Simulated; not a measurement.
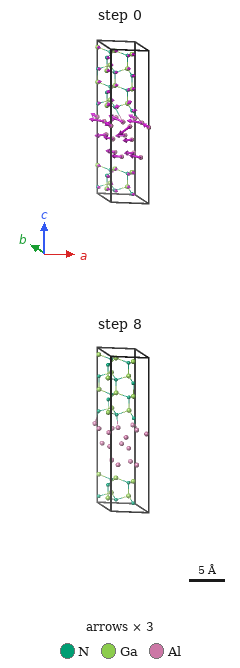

The structure of an interface cell of composition Al$_{2}$Ga$_{3}$N$_{3}$ before (top) and after (bottom) a relaxation, at one scale. The purple arrows give the displacements (the part carried along by the change of the cell is left out), magnified 3 times.

The picture is a ball-and-stick view of the cell of the calculation (origin shifted), seen slightly off an axis.

Case: film shifted by (0, 0) in the plane.

Computed with DFT PBE, scalar-relativistic, plane waves, PAW. Settings: plane-wave cutoff 420 eV; k-point mesh 9 × 9 × 2; occupations gaussian; smearing width 0.1 eV; no spin polarisation; cell relaxed at fixed a, b, gamma, alpha, beta; force threshold 0.02 eV/Å; at most 70 steps.

Question: What changed between the two?

Answer: The run was cut off at its time limit before it had confirmed the relaxation, so the last structure need not be the relaxed one. The largest move relative to the cell is that of an Al atom, 0.84 Å roughly along [−2 1 0]. Largest moves by element: Al 0.84 Å, N 0.29 Å, Ga 0.27 Å. Cell: a = b unchanged at 5.574 Å, c 23.010 → 23.310 Å (+1.3 %). Volume +1.3 %. Among the contacts that change: Al–N 2.491 → 1.919 Å, Al–N 2.522 → 2.064 Å, Ga–N 1.967 → 2.004 Å, Ga–N 1.967 → 1.955 Å. Among the angles between lasting bonds that change: Ga–N–Al 111.6° → 123.2°, Ga–N–Al 106.7° → 100.6°, Ga–N–Al 109.2° → 104.1°. Over 8 geometry steps the energy falls by 1.192 eV per cell of the calculation. Largest force component: 0.81 eV/Å at the start, 0.55 eV/Å at the end. Pressure: 1.23 GPa at the start and 0.57 GPa at the end. Cost: 85 min on 8 threads of Intel(R) Xeon(R) Processor @ 2.50GHz (Skylake/Cascade Lake) (shared host), peak memory 11 GiB.
